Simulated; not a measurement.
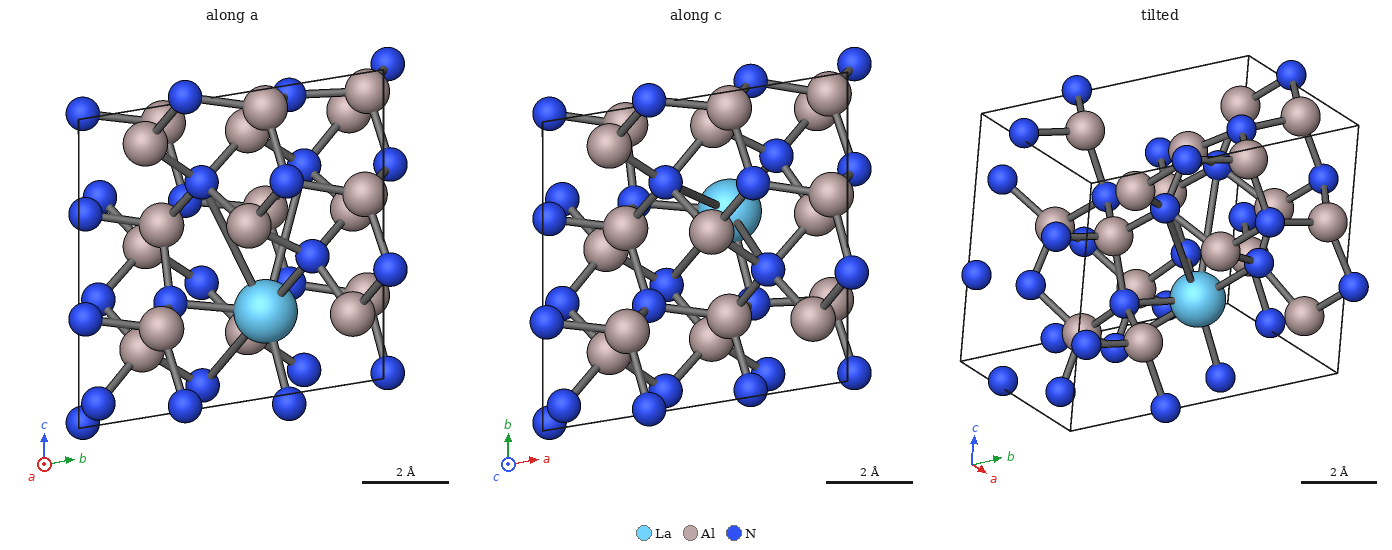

The figure gives a ball-and-stick picture of the atoms, viewed along the a axis, along the c axis and slightly off an axis. One simulation cell is framed, with atoms on its boundary repeated.

In words:

Chemical formula LaAl17N18. Its lattice is rhombohedral (trigonal R), its space group R3m (No. 160). In the cell are 1 La, 17 Al, 18 N, which makes 1 formula unit.

Its origin is a structure listed in the Materials Project, repeated into a supercell with a point defect put in. The atoms were relaxed in a fixed cell with the program, DFT PBE, scalar-relativistic, plane waves, PAW.

Cost: the PBE relaxation behind this (36 atoms in its input) took 14 s of wall time on 8 threads of Arm Neoverse V1, with a peak memory of 0.69 GiB. The host was shared with other jobs. The program was a development build.
